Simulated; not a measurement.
Input

```
crystal:
  lattice:
    - [3.749573, 0.0, 0.0]
    - [0.0, 3.749573, 0.0]
    - [0.0, 0.0, 3.022894]
  atoms:
    - { symbol: Ca, position: [0.0, -0.0400045552, 0.5] }
    - { symbol: F, position: [0.0, 0.5, 0.0] }
    - { symbol: F, position: [0.5, 0.0, 0.0] }
basis:
  ecutwfc: 420
kpoints:
  mp_grid: { grid: [6, 6, 8] }
hamiltonian:
  xc: pbesol
scf:
  occupations: { method: gaussian, width: 0.05 }
output:
  forces: true
  stress: true
  eigenvalues: true
  write_density: true
  write_potential: true
  elf: true
  volumetric_format: npy
```

Run with:

```sh
dft run input.yaml --threads 1 --pin off --max-ram 1228MiB --backend cpu --events-out ev --progress --plain --runs-dir out
```

Below, planes, directions and counts refer to the conventional cell (a = 3.02 Å, b = 3.75 Å, c = 3.75 Å, α = 90.00°, β = 90.00°, γ = 90.00°).

Space group Pmm2; a structure from a database of computed crystals, not necessarily the ambient phase; changed on purpose from its base cell (atom 1 (Ca) moved by (-0.150, +0.000) A along y and z); not relaxed (largest force 0.3 eV/Å); computed pressure about −3 GPa in this cell.

All numbers below come from DFT PBEsol, scalar-relativistic, plane waves, PAW.

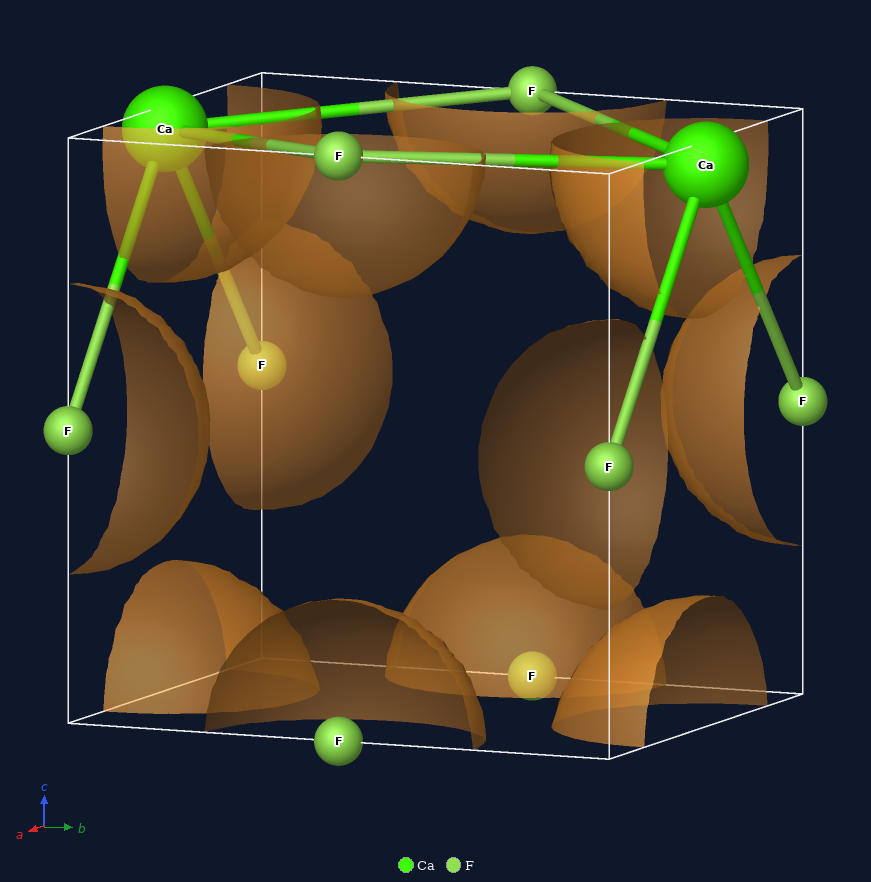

CaF₂. Isosurface of the valence pseudo-density at 0.4 e/Å³ (orange), seen slightly off an axis. Sticks mark near contacts.

The density is the valence pseudo-density of a PAW calculation; it isn't the true density close to the nuclei.

### What does this surface tell about the bonding?

At this value the density breaks into separate islands; it holds about 85 % of the electrons treated as valence (semicore included). It bridges none of the near contacts. It is pinched off along the sampled Ca–F (2.29 Å), Ca–F (2.41 Å) and Ca–F (2.53 Å) contacts. On the grid the lowest density along these lines, outside the cores, is 0.28 e/Å³ (Ca–F, 2.29 Å), 0.21 e/Å³ (Ca–F, 2.41 Å) and 0.15 e/Å³ (Ca–F, 2.53 Å).

Run time: the PBEsol single point behind this (3 atoms in its input) needed 10 s on one thread (processor not recorded). The program was a development build.
